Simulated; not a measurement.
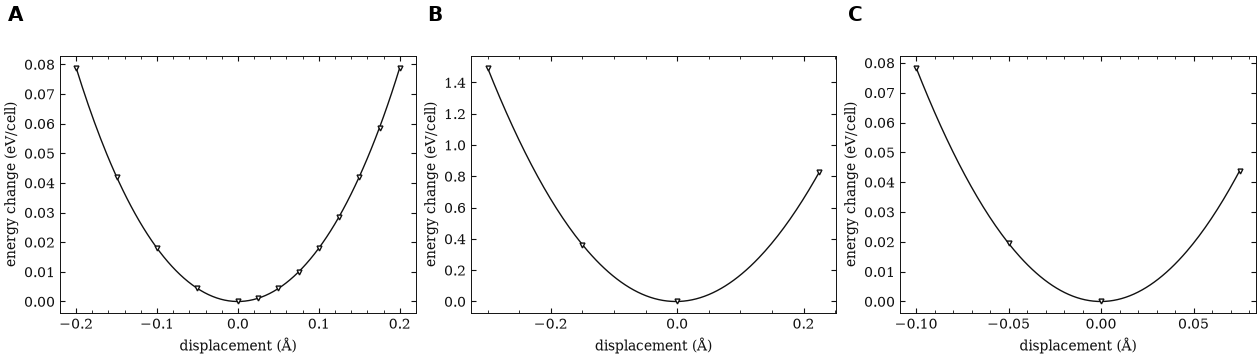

Each panel shows the energy change against displacement for one of these solids: SiNi, Pnma (No. 62), 11.8 Å³/atom, moved element Ni, direction [0.0, 0.0, 1.0]; Ta₂N, P-3m1 (No. 164), 13.2 Å³/atom, moved element Ta, direction [0.0, -0.5991, -0.80068]; TaRu, Pm-3m (No. 221), 16.2 Å³/atom, moved element Ta, direction [-0.57735, -0.57735, -0.57735].

Method: all atoms of one element of a crystal moved along a line, all else fixed, by plane-wave density functional theory with PAW datasets, free energies less that of the undisturbed cell, pressure positive in compression; scalar-relativistic. Level: PBEsol, no spin polarisation.

> Which panel belongs to which solid?

A is TaRu (energy change from 0.0000 eV/cell to 0.0789 eV/cell); B is SiNi (energy change from 0.00 eV/cell to 1.49 eV/cell); C is Ta₂N (energy change from 0.0000 eV/cell to 0.0784 eV/cell).

For SiNi, limits of the calculation: no spin polarisation, a magnetic state may lie lower.

For Ta₂N, limits of the calculation: no spin polarisation, a magnetic state may lie lower.

For TaRu, limits of the calculation: reference crystal is not relaxed.

Time and hardware: 17 of the runs behind this (PBEsol single point; inputs of 2 to 8 atoms) took 3.1 to 76 s of wall time each (median 32 s), on 1 to 2 threads of various Arm Neoverse and Intel Xeon processors. The hosts were shared, so the times are rough. The program was a development build.
